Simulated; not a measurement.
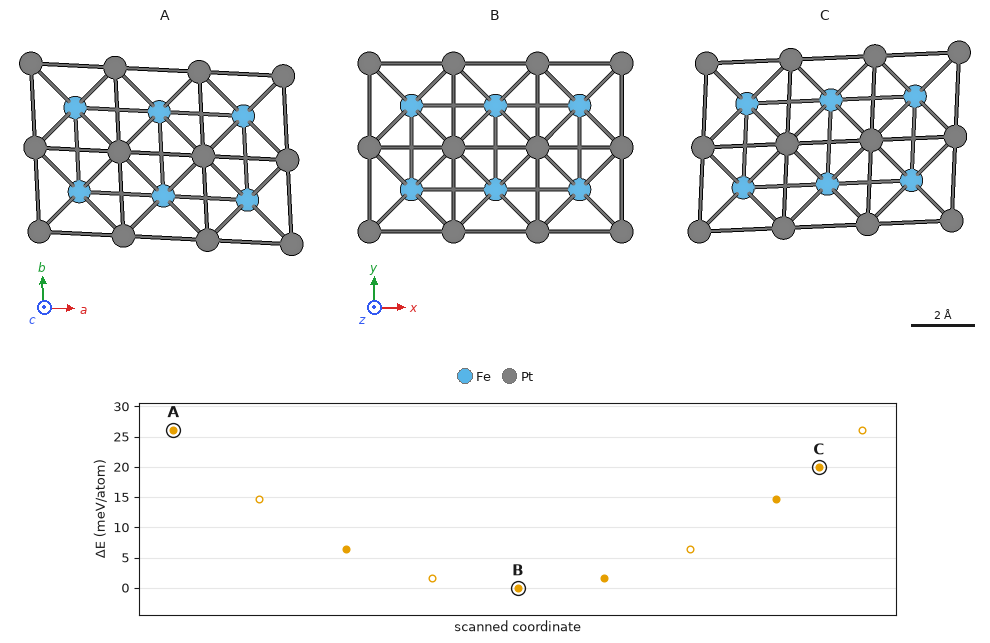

A scan of solid FePt (P4/mmm) along one coordinate. x, y and z are the Cartesian axes of the input. Hollow markers are points alike by symmetry, not computed again. Style: ball-and-stick. Shown: the cell of the calculation, repeated 3 × 2 × 2 with one cell outlined, along the c axis.

These are results of an electronic-structure code, DFT PBEsol, scalar-relativistic, plane waves, PAW, not measurements. (plane-wave cutoff 420 eV; k-point mesh 22 × 22 × 16; occupations gaussian; smearing width 0.15 eV; collinear spin). Energies (free energies at the smearing named) are counted from the relaxed crystal.

What is being scanned?

Answer. The cell is strained in shear in the xy plane, with the atoms kept at their fractional coordinates. In the frames the strain is −0.10 (A), 0.00 (B), 0.0875 (C). The lowest computed point lies at the strain 0.00 (0.0 meV/atom). The end points stand at 26.2 meV/atom (−0.10) and 26.2 meV/atom (0.10). The distortion takes the space group from P4/mmm to Cmmm. At the strain −0.10 the cell of the drawing goes a 2.687 → 2.690 Å, b 2.687 → 2.690 Å, γ 90.0° → 95.7°.

Cost: 6 of the runs behind this (PBEsol single point; inputs of 2 atoms) needed 34 to 68 s of wall time each (median 67 s), on 1 to 2 threads of Arm Neoverse V2 or Intel Xeon 6975P-C (Granite Rapids). The hosts were shared, and the program was a development build.
